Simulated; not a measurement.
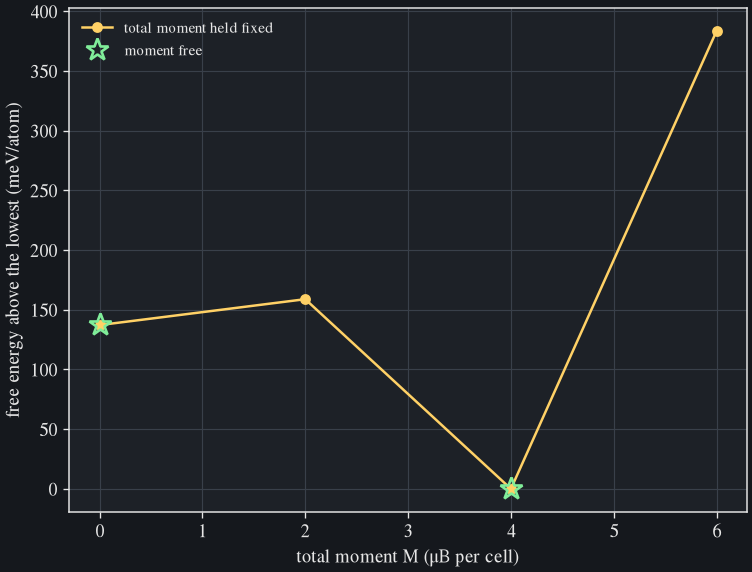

Fixed-spin-moment scan.
- system: Ga2FeS4 (P-3m1, 7 atoms in the cell)
- method: unnamed code, DFT, r2SCAN, PAW, plane waves, scalar-relativistic; cutoff 500 eV, 7×7×2 k-mesh, Gaussian smearing of 0.02 eV, collinear spins

### What does the curve say about the magnetic state?

Among the held moments the energy is lowest at M = 4 μB. The best free run ends at M = 4.0 μB, at or below every held value. The curve has 2 local minima, at M = 0 and 4 μB. Antiparallel orders weren't tried, and these are the states found from these starts; lower ones may exist.

### How far does the point at M = 0 lie above the minimum?

About 140 meV/atom. That run is non-magnetic, so this is the energy of forming the moments.

Time and hardware: 6 timed runs behind this (inputs of 7 atoms) took 14 to 36 s of wall time each (median 25 s), on 2 threads (processor not recorded). The program was a development build.
